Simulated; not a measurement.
System: Be2B.

Space group Fm-3m; the calculation finds a residual pressure of about −9 GPa at this fixed cell.

```xyz
12
Lattice="4.6700 0.0000 0.0000 0.0000 4.6700 0.0000 0.0000 0.0000 4.6700" Properties=species:S:1:pos:R:3 pbc="T T T"
Be    1.1675    1.1675    1.1675
Be    3.5025    3.5025    1.1675
Be    3.5025    1.1675    3.5025
Be    1.1675    3.5025    3.5025
Be    3.5025    1.1675    1.1675
Be    1.1675    3.5025    1.1675
Be    1.1675    1.1675    3.5025
Be    3.5025    3.5025    3.5025
B     0.0000    0.0000    0.0000
B     2.3350    2.3350    0.0000
B     2.3350    0.0000    2.3350
B     0.0000    2.3350    2.3350
```

All numbers below come from an electronic-structure code, DFT r2SCAN, scalar-relativistic, plane waves, PAW.

Question: What makes up the frontier states of this crystal?

Answer: The calculation finds no gap at the Fermi level. The states at the Fermi level: B 2p (95 %) by Löwdin projection on a minimal orbital set; in space B about 90 % and Be about 10 %.

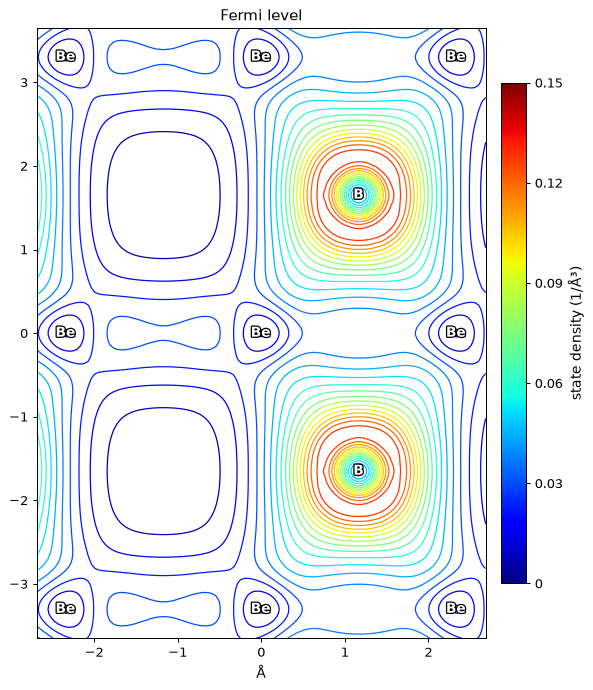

Computed densities of these states (window −0.25 to +0.25 eV about the Fermi level) on the (011) plane of the conventional cell.

Core electrons are frozen (PAW), so the fields are smoothed inside the atomic spheres.

Timing: of two timed runs behind this (inputs of 3 atoms), the shorter needed 2 s of wall time and the longer 26 s, on one thread of Intel Xeon Platinum 8375C (Ice Lake). Launch command: `dft run input.yaml --threads 1 --pin off --max-ram 2560MiB --backend cpu --events-out ev --progress --plain --runs-dir out`. The hosts were shared with other jobs. The program was a development build.
